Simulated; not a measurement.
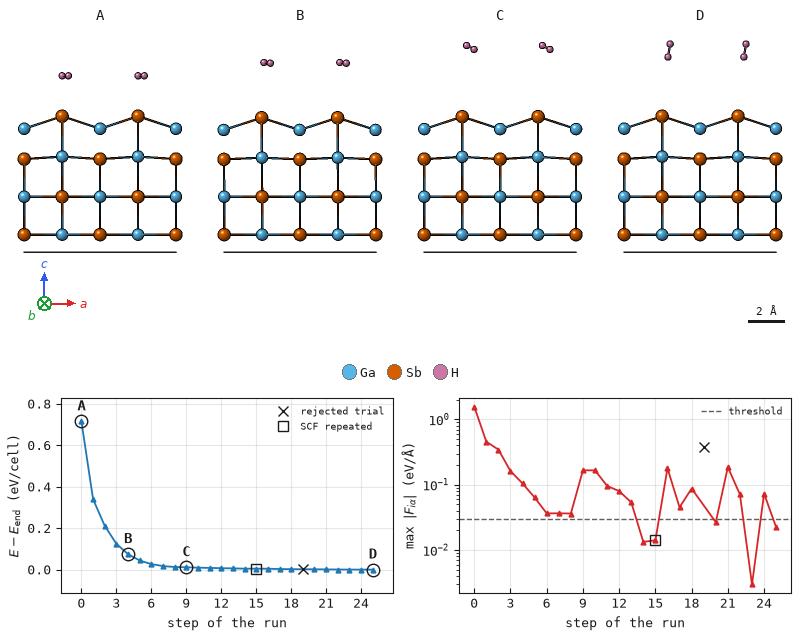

Frames of a constrained relaxation of a slab of composition Ga2Sb2H (cut from the F-43m phase), marked on the history of the run. Style: ball-and-stick. Shown: the 2 × 1 repeat of the cell, outlined in the plane, without the vacuum, along the b axis.

Case: H2 put at a top Sb site. The slab is the (1 1 0) face of GaSb with H2 on it. 4 atoms are held fixed.

The calculation used DFT PBEsol, scalar-relativistic, plane waves, PAW. (plane-wave cutoff 420 eV; k-point mesh 7 × 5 × 1; occupations gaussian; smearing width 0.1 eV; no spin polarisation; dipole correction; atoms relaxed in a fixed cell; force threshold 0.03 eV/Å; at most 70 steps)

Describe the path.

Over 23 accepted moves (25 points after the start) the energy falls by 0.715 eV per cell of the calculation. The largest force component left free by the constraints goes from 1.6 to 0.022 eV/Å. The line search rejected the trial step at point 19 of the run, counted from 0. 1 step only repeated the SCF at the same geometry. The forces were under the threshold at step 14 (counted from 0), but the run went on from there. The atom that moves furthest is an H atom (1.87 Å at 14° to the normal (+c side)). By element the largest moves are H 1.87 Å, Sb 0.01 Å, Ga 0.01 Å. The cell doesn't change. Among the contacts that change: H–H 0.750 → 0.761 Å. Cost: 5.1 min on 4 threads of Intel(R) Xeon(R) 6975P-C (Granite Rapids) (shared host), peak memory 1.8 GiB. From step 0 to 4: an H atom moves most (0.76 Å), energy −0.640 eV per cell of the calculation. From step 4 to 9: an H atom moves most (0.99 Å), energy −63.4 meV per cell of the calculation. From step 9 to 25: an H atom moves most (0.64 Å), energy −11.2 meV per cell of the calculation.

| step | E − E(0), meV/atom | largest force component, eV/Å | note |
| --- | --- | --- | --- |
| 0 | 0.00 | 1.5708 |  |
| 1 | -37.54 | 0.4562 |  |
| 2 | -50.36 | 0.3453 |  |
| 3 | -59.02 | 0.1622 |  |
| 4 | -64.03 | 0.1046 |  |
| 5 | -67.09 | 0.0638 |  |
| 6 | -68.84 | 0.0364 |  |
| 7 | -69.78 | 0.0365 |  |
| 8 | -70.23 | 0.0363 |  |
| 9 | -70.37 | 0.1664 |  |
| 10 | -70.55 | 0.1659 |  |
| 11 | -70.66 | 0.0961 |  |
| 12 | -70.81 | 0.0797 |  |
| 13 | -70.88 | 0.0538 |  |
| 14 | -71.03 | 0.0133 |  |
| 15 | -71.03 | 0.0141 | same geometry, SCF repeated |
| 16 | -71.05 | 0.1786 |  |
| 17 | -71.21 | 0.0451 |  |
| 18 | -71.27 | 0.0874 |  |
| 19 | -71.13 | 0.3833 | rejected |
| 20 | -71.33 | 0.0267 |  |
| 21 | -71.37 | 0.1856 |  |
| 22 | -71.44 | 0.0711 |  |
| 23 | -71.47 | 0.0030 |  |
| 24 | -71.48 | 0.0732 |  |
| 25 | -71.49 | 0.0224 |  |

Limits of the set-up: the periodic images lie only 4.3 Å apart, so the values are limited by the cell's size.
